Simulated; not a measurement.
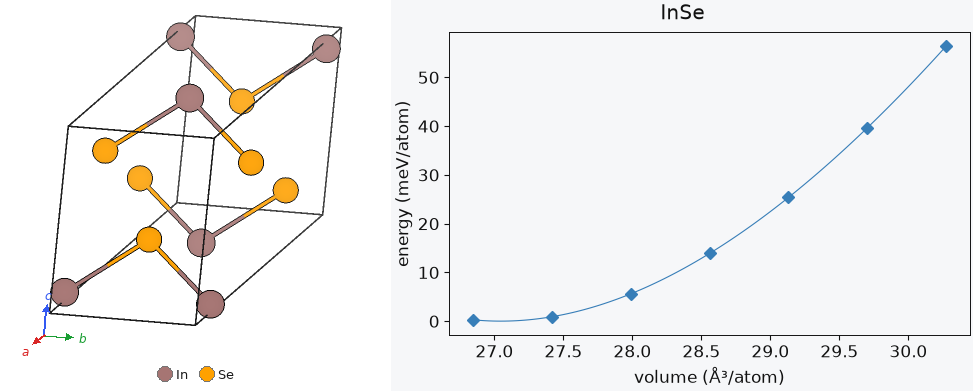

The figure shows the energy against volume for InSe, space group C2/m (No. 12). The conventional cell is drawn beside the plot.

Starting cell:
```yaml
crystal:
  lattice:
    - [5.82639, -2.05465, 0.00000]
    - [5.82639, 2.05465, 0.00000]
    - [-1.72323, 0.00000, 4.77135]
  atoms:
    - { symbol: In, position: [0.88820, 0.88820, 0.04684] }
    - { symbol: In, position: [0.11180, 0.11180, 0.95316] }
    - { symbol: Se, position: [0.66093, 0.66093, 0.66896] }
    - { symbol: Se, position: [0.33907, 0.33907, 0.33104] }
```

Calculation: plane-wave DFT, no spin polarisation; energies at scaled volumes of the given cell, shape and fractions fixed, counted from the fit's minimum, third-order Birch-Murnaghan fit. Level: LDA.

k mesh 7×7×6; occupations Fermi–Dirac; smearing width 0.05 eV; potentials built-in PAW; wave cutoff 420 eV; density cutoff 1680 eV.

This calculation gives: equilibrium volume 27.05 Å³/atom and bulk modulus 58.4 GPa.

Now the level changes from LDA to r2SCAN. The second calculation uses wave cutoff 500.0 eV. Predict the effect.

The equilibrium volume rises from 27.05 to 28.50 Å³/atom (+5.4 %) and the bulk modulus falls from 58.4 to 54.2 GPa (−7.2 %).

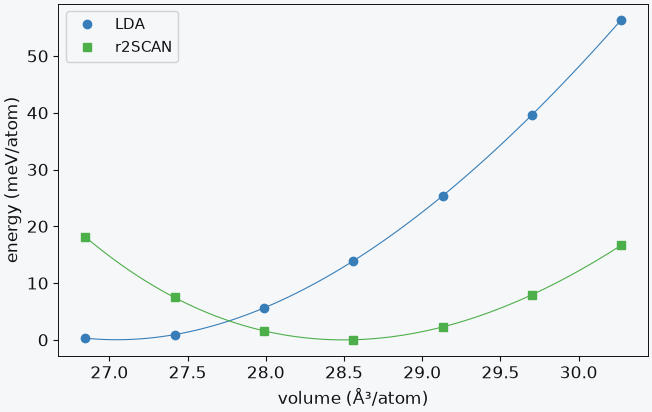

The two results together.

For both, limits of the calculation: the atomic fractions, and in a volume scan the shape, are frozen while scaling, which makes layered, chain and framework solids too stiff.

V0 and the bulk modulus come from third-order Birch–Murnaghan fits.

Wall times with 4 atoms in the input: LDA single point (7 runs), 4.6 to 6.3 s each; r2SCAN single point (7 runs), 9.6 to 12 s each; LDA equation of state, 37 s; r2SCAN equation of state, 77 s. They ran on 2 threads of Intel Xeon 6975P-C (Granite Rapids). The times give a sense of scale, and aren't a controlled comparison. The hosts were shared, so the times are rough. The program was a development build.
